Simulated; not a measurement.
InP (space group P6_3mc, No. 186): the input geometry of an electronic-structure calculation (not necessarily at equilibrium).

```
CELL_PARAMETERS angstrom
4.16811 0.00000 0.00000
-2.08406 3.60969 0.00000
0.00000 0.00000 6.83999
ATOMIC_POSITIONS crystal
In 0.66667 0.33333 0.50020
In 0.33333 0.66667 0.00020
P 0.66667 0.33333 0.87480
P 0.33333 0.66667 0.37480
```

Describe how the polyhedra about In are linked (bonds: In–P below 2.9 Å).

In: InP4 tetrahedron, sharing corners with twelve neighbours.

They form a three-dimensional framework of corner-sharing tetrahedra.

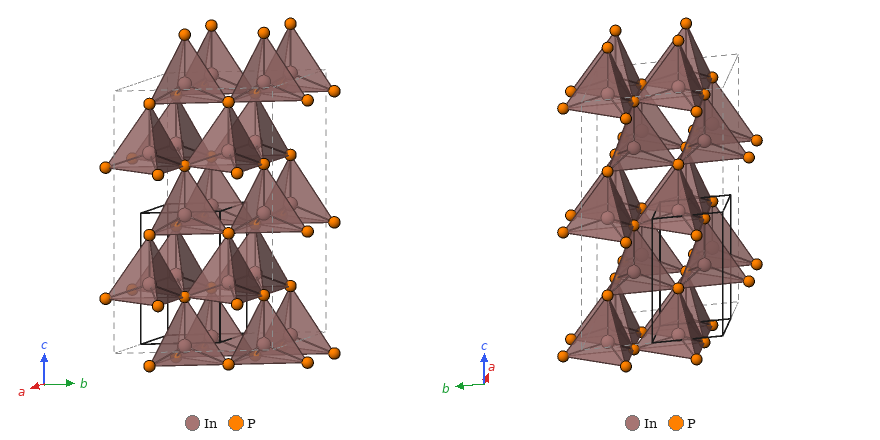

Polyhedra are drawn about In (bonds: In–P below 2.9 Å); other atoms are plain spheres. Two views of the same piece.

A run of the PBE single point behind this took 1.7 s (wall time) on 2 threads of Intel Xeon Platinum 8488C (Sapphire Rapids). Shared host; development build.
